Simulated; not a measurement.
A series of calculations on Zn16AsSe15

**1. Relaxation**

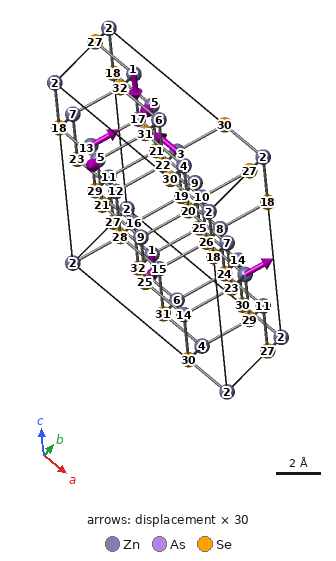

This is a relaxation of a defect cell of composition Zn16AsSe15. The starting structure is drawn; purple arrows show the displacements, 30 times their true length.

Style: ball-and-stick. Shown: the cell of the calculation, slightly off an axis.

Case: As on a Se site (c), charge +0, atoms relaxed at the host's cell.

These are results of DFT PBE, scalar-relativistic, plane waves, PAW, not measurements. (plane-wave cutoff 420 eV; k-point mesh 2 × 2 × 2; occupations gaussian; smearing width 0.01 eV; mesh shifted by (0.5, 0.5, 0.5); collinear spin; atoms relaxed in a fixed cell; force threshold 0.025 eV/Å; at most 45 steps)

Q: Atoms of which element are displaced furthest, and by how much?

A: Zinc: up to 0.050 Å, against 0.005 Å for selenium.

Q: What happened in the run?

A: The largest moves, 0.050 Å, are those of Zn1, Zn3, Zn5 and Zn13. Zn13 goes along [1 1 1]. By element the largest moves are Zn 0.050 Å, Se 0.005 Å. As stays in place. The cell stays as it was. Among the contacts that change: Zn13–As17 2.482 → 2.432 Å, Zn13–Se23 2.482 → 2.501 Å. After 2 geometry steps the energy has fallen by 34.9 meV per cell of the calculation. The largest force component goes from 0.19 to 0.0086 eV/Å.

**2. Relaxation**

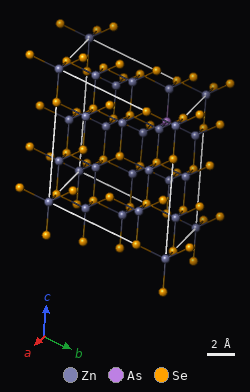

This is the input geometry for a relaxation of a defect cell of composition Zn$_{16}$AsSe$_{15}$ (cell charge +1). Style: ball-and-stick. Shown: the cell of the calculation, slightly off an axis.

Case: As on a Se site (c), charge +1, atoms relaxed at the host's cell.

These are results of DFT PBE, scalar-relativistic, plane waves, PAW, not measurements.

Input file:
```yaml
crystal:
  lattice:
    - [-5.7317611761, 5.7317611761, -5.7317611761]
    - [5.7317611761, 5.7317611761, 5.7317611761]
    - [5.7317611761, -5.7317611761, -5.7317611761]
  atoms:
    - { symbol: Zn, position: [0.25, 0.75, -0.0049961839] }
    - { symbol: Zn, position: [0.0002383475, -0.0003984431, -0.0003984431] }
    - { symbol: Zn, position: [0.4950038161, 0.75, 0.75] }
    - { symbol: Zn, position: [0.7493632093, 0.2493632093, -0.0002383475] }
    - { symbol: Zn, position: [0.25, -0.0049961839, 0.75] }
    - { symbol: Zn, position: [0.4996015569, 0.5002383475, -0.0003984431] }
    - { symbol: Zn, position: [0.0003984431, 0.2506367907, 0.75] }
    - { symbol: Zn, position: [0.7506367907, 0.75, 0.5003984431] }
    - { symbol: Zn, position: [0.4996015569, -0.0003984431, 0.5002383475] }
    - { symbol: Zn, position: [0.7506367907, 0.5003984431, 0.75] }
    - { symbol: Zn, position: [0.0003984431, 0.75, 0.2506367907] }
    - { symbol: Zn, position: [0.25, 0.2506367907, 0.5003984431] }
    - { symbol: Zn, position: [0.0049961839, 0.5049961839, 0.5049961839] }
    - { symbol: Zn, position: [0.7493632093, -0.0002383475, 0.2493632093] }
    - { symbol: Zn, position: [0.4997616525, 0.2493632093, 0.2493632093] }
    - { symbol: Zn, position: [0.25, 0.5003984431, 0.2506367907] }
    - { symbol: As, position: [0.25, 0.75, 0.75] }
    - { symbol: Se, position: [-4.93172e-05, 0.0004818934, 0.75] }
    - { symbol: Se, position: [0.5004818934, 0.75, 0.4999506828] }
    - { symbol: Se, position: [0.75, 0.25, 0.75] }
    - { symbol: Se, position: [0.25, 0.0004818934, 0.4999506828] }
    - { symbol: Se, position: [0.5004818934, 0.4999506828, 0.75] }
    - { symbol: Se, position: [-0.0004818934, 0.2494687894, 0.4995181066] }
    - { symbol: Se, position: [0.75, 0.75, 0.25] }
    - { symbol: Se, position: [0.5000493172, 4.93172e-05, 0.2505312106] }
    - { symbol: Se, position: [0.7494687894, 0.4995181066, 0.4995181066] }
    - { symbol: Se, position: [-4.93172e-05, 0.75, 0.0004818934] }
    - { symbol: Se, position: [0.25, 0.25, 0.25] }
    - { symbol: Se, position: [-0.0004818934, 0.4995181066, 0.2494687894] }
    - { symbol: Se, position: [0.7505312106, 4.93172e-05, 4.93172e-05] }
    - { symbol: Se, position: [0.5000493172, 0.2505312106, 4.93172e-05] }
    - { symbol: Se, position: [0.25, 0.4999506828, 0.0004818934] }
  host:
    lattice:
      - [0.0, 2.865880588, 2.865880588]
      - [2.865880588, 0.0, 2.865880588]
      - [2.865880588, 2.865880588, 0.0]
    atoms:
      - { symbol: Zn, position: [0.0, 0.0, 0.0] }
      - { symbol: Se, position: [0.75, 0.75, 0.75] }
total_charge: 1
basis:
  ecutwfc: 420
  xc_grid: 2
kpoints:
  mp_grid: { grid: [2, 2, 2], shift: [0.5, 0.5, 0.5] }
hamiltonian:
  xc: pbe
scf:
  occupations: { method: gaussian, width: 0.01 }
output:
  forces: true
  stress: false
  eigenvalues: true
  charged_corrections:
    defect_position: [0.25, 0.75, 0.75]
    epsilon: [[10.789, 0.0, 0.0], [0.0, 10.789, 0.0], [0.0, 0.0, 10.789]]
  write_density: true
  write_potential: true
  elf: true
  volumetric_format: npy
relax:
  adjacent_minimum: "off"
  f_tol: 0.025
  max_steps: 45
```

Command:
```bash
dft run input.yaml --threads 4 --pin off --max-ram 10240MiB --backend cpu --events-out ev --progress --plain --runs-dir out
```

**Where does the relaxation end?**

The energy falls by 24.2 meV per cell of the calculation in 2 geometry steps. The largest force component goes from 0.15 to 0.0098 eV/Å. The largest moves, 0.043 Å, are those of Zn1, Zn3, Zn5 and Zn13. Zn5 goes along +b. By element the largest moves are Zn 0.043 Å, Se 0.001 Å. As stays in place. The lattice vectors keep their values. Some distances before and after: Zn13–As17 2.432 → 2.476 Å, Zn13–Se23 2.501 → 2.488 Å, Zn10–Se22 2.482 → 2.490 Å, Zn10–Se20 2.484 → 2.479 Å. Cost: 120 s on 4 threads of Arm Neoverse V1 (shared host), peak memory 2.3 GiB.

Limits of the set-up: the cell is charged, on a uniform background, and energies carry no finite-size correction.

**3. Defect**

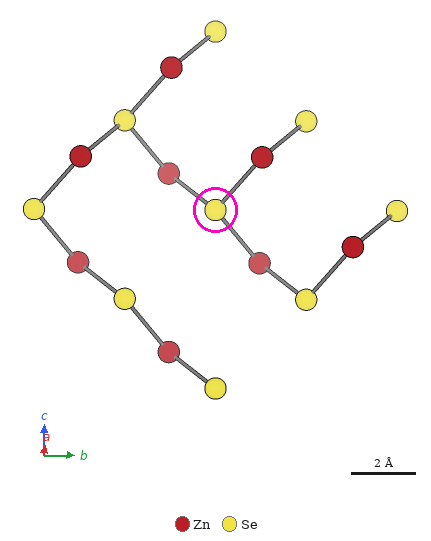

Perfect ZnSe. Style: ball-and-stick. Shown: the atoms within 6.0 Å of one point, in a slice 3.4 Å thick across the line of sight, from a free direction.

These are results of an electronic-structure code, DFT PBE, scalar-relativistic, plane waves, PAW, not measurements. Settings: plane-wave cutoff 420 eV; k-point mesh 2 × 2 × 2; occupations gaussian; smearing width 0.01 eV; mesh shifted by (0.5, 0.5, 0.5); collinear spin. The cell is small and the k-mesh coarse, so the numbers are rough. The axes drawn are those of the host's conventional cell.

A selenium atom is replaced by arsenic at the ringed place, in charge state 0. The supercell has 32 sites, and the atoms are relaxed at the host's cell.

### How do the neighbours respond?

In the host the Se atom has 4 Zn at 2.48 Å; the As atom ends with 4 Zn at 2.43 Å. Of the host's atoms, a zinc atom moves furthest from its site, by 0.05 Å. Relaxing the atoms from the host's sites lowers the energy by 0.03 eV. At a tolerance of 0.02 Å the relaxed supercell has space group I-43m.

The relaxed defect, seen from the same direction:

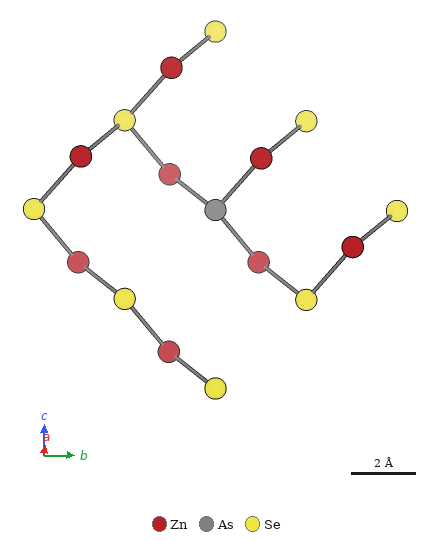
